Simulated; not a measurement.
System: antifluorite-type K2Se, space group Fm-3m, 3 atoms in the primitive cell. The cell is scaled uniformly. Computed with an electronic-structure code: PBEsol, built-in PAW, no spin polarisation, no spin-orbit coupling, 6×6×6 k mesh, 420 eV cutoff, Fermi-Dirac smearing of 0.05 eV.

At 37.69 Å³/atom the lowest conduction levels at the points plotted lie 2.06 eV (Γ), 3.29 eV (X) and 4.45 eV (L) above the valence top at X.

> How does each level move from 35.43 Å³/atom to 39.95 Å³/atom?

Γ falls by 0.25 eV, X stays within 0.02 eV and L falls by 0.47 eV. Straight lines against ln V have slopes of −2.0 eV at Γ, −0.1 eV at X and −3.9 eV at L. The lowest is the one at Γ, over the whole range, so among these points the gap stays indirect.

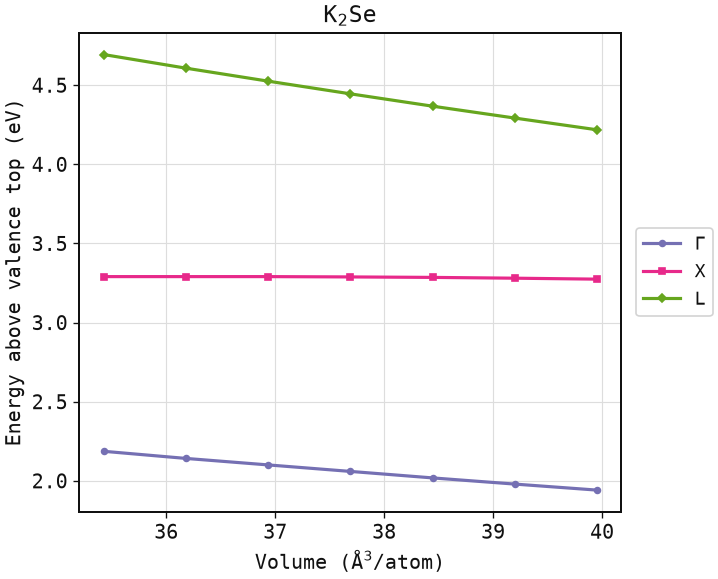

Lowest conduction level at each named k point, counted from the valence-band top at X.

| volume | Γ (eV) | X (eV) | L (eV) |
| --- | --- | --- | --- |
| 35.43 Å³/atom | 2.19 | 3.29 | 4.69 |
| 36.18 Å³/atom | 2.14 | 3.29 | 4.61 |
| 36.94 Å³/atom | 2.10 | 3.29 | 4.53 |
| 37.69 Å³/atom | 2.06 | 3.29 | 4.45 |
| 38.44 Å³/atom | 2.02 | 3.29 | 4.37 |
| 39.20 Å³/atom | 1.98 | 3.28 | 4.29 |
| 39.95 Å³/atom | 1.94 | 3.27 | 4.22 |

Spin-orbit coupling is left out, which matters for Se. The PAW data sets were made with another functional. LDA, GGA and most meta-GGA functionals understate gaps.

Timing: 7 timed runs behind this (PBEsol single point; inputs of 3 atoms) needed 1.9 to 5.9 s of wall time each (median 2.9 s), on one thread of Intel Xeon at 2.3 GHz. Launch command: `dft run input.yaml --threads 1 --pin off --max-ram 3584MiB --backend cpu --events-out ev --progress --plain --runs-dir out`. The hosts were shared, so the times are rough. The program was a development build.
